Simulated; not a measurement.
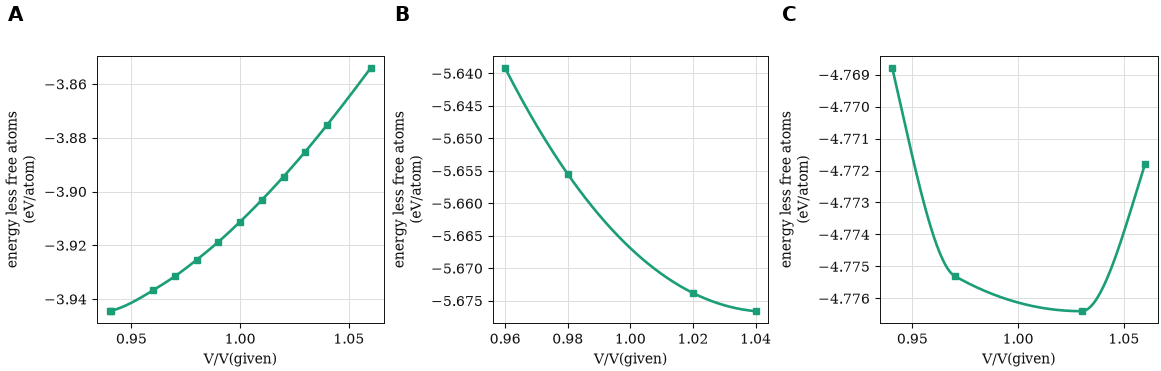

Each panel shows the energy less free atoms against V/V(given) for one of these solids: InP, Fm-3m (No. 225), 23.3 Å³/atom; Li₂O, Fm-3m (No. 225), 8.2 Å³/atom; SnO, P4/nmm (No. 129), 17.5 Å³/atom.

Calculation: periodic Kohn-Sham DFT of a crystal at fixed atoms, scaled to the stated factor times the given cell; pressure positive in compression, energy less spherical unpolarised free atoms. Level: PBE.

Match the panels to the solids.

A is InP (energy less free atoms from −3.9445 eV/atom to −3.8541 eV/atom); B is SnO (energy less free atoms from −5.6766 eV/atom to −5.6392 eV/atom); C is Li₂O (energy less free atoms from −4.7764 eV/atom to −4.7688 eV/atom).

For InP, limits of the calculation: the volumes run don't bracket the minimum of the energy, so any equilibrium value is extrapolated.

For SnO, limits of the calculation: small gap, it may come from the mesh; the volumes run don't bracket the minimum of the energy, so any equilibrium value is extrapolated; the atomic fractions, and in a volume scan the shape, are frozen while scaling, which makes layered, chain and framework solids too stiff.

Run times: 20 timed runs behind this (inputs of 2 to 4 atoms) took 3.4 to 76 s of wall time each (median 18 s), on one thread of AMD EPYC 7R43 (Zen 3) or Intel Xeon at 2.7 GHz. Launch command of the longest: `dft run input.yaml --threads 1 --pin off --max-ram 4096MiB --backend cpu --events-out ev --progress --plain --runs-dir out`. The hosts were shared, and the program was a development build.
